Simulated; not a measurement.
The calculation's input:

```
crystal:
  lattice:
    - [4.10770178, 0.0, 0.0]
    - [0.0, 4.10770178, 0.0]
    - [0.0, 0.0, 6.07035017]
  atoms:
    - { symbol: Zn, position: [0.0, 0.0, 0.0] }
    - { symbol: Zn, position: [0.5, 0.5, 0.0] }
    - { symbol: Se, position: [0.0, 0.5, 0.24628] }
    - { symbol: Se, position: [0.5, 0.0, 0.75372] }
basis:
  ecutwfc: 420
kpoints:
  mp_grid: { grid: [8, 8, 6] }
hamiltonian:
  xc: pbe
scf:
  occupations: { method: gaussian, width: 0.02 }
output:
  forces: true
  stress: true
  eigenvalues: true
  write_density: true
  write_potential: true
  elf: true
  volumetric_format: npy
relax:
  adjacent_minimum: "off"
  f_tol: 0.01
  max_steps: 80
  cell: { stress_tol: 0.05 }
```

Launched as:

```sh
dft run input.yaml --threads 1 --pin off --max-ram 2560MiB --backend cpu --events-out ev --progress --plain --runs-dir out
```

Below, planes, directions and counts refer to the conventional cell (a = 4.10 Å, b = 4.10 Å, c = 6.48 Å, α = 90.00°, β = 90.00°, γ = 90.00°).

The fields are those of the run's last geometry, not of the input's.

Space group P4/nmm; a structure taken from a database or generated by program, which may or may not match a known phase.

Method: DFT PBE, scalar-relativistic, plane waves, PAW.

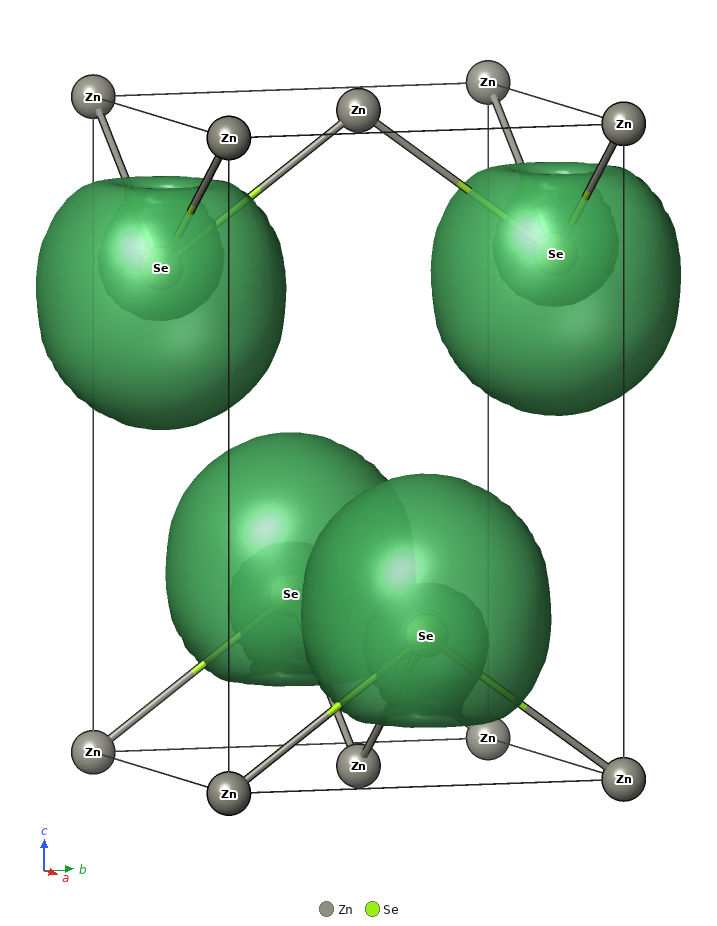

ZnSe. Isosurface of the ELF at 0.7 (green), seen at an oblique angle. Core shells and regions of very low density are left out. Sticks mark near contacts.

> What do the ELF domains correspond to?

The ELF exceeds this value in two regions wrapped around Se (the valence shell of each), counted in one cell of 4 atoms. Regions shared between cells count once. Along the contacts the grid gives the following. Zn–Se (2.54 Å): the ELF is about 0.55 at the midpoint.

Cost: the PBE cell relaxation behind this (4 atoms in its input) took 1.9 min (wall time) on one thread of Arm Neoverse V1, with a peak memory of 0.47 GiB. The host was shared, so the time is rough. The program was a development build.
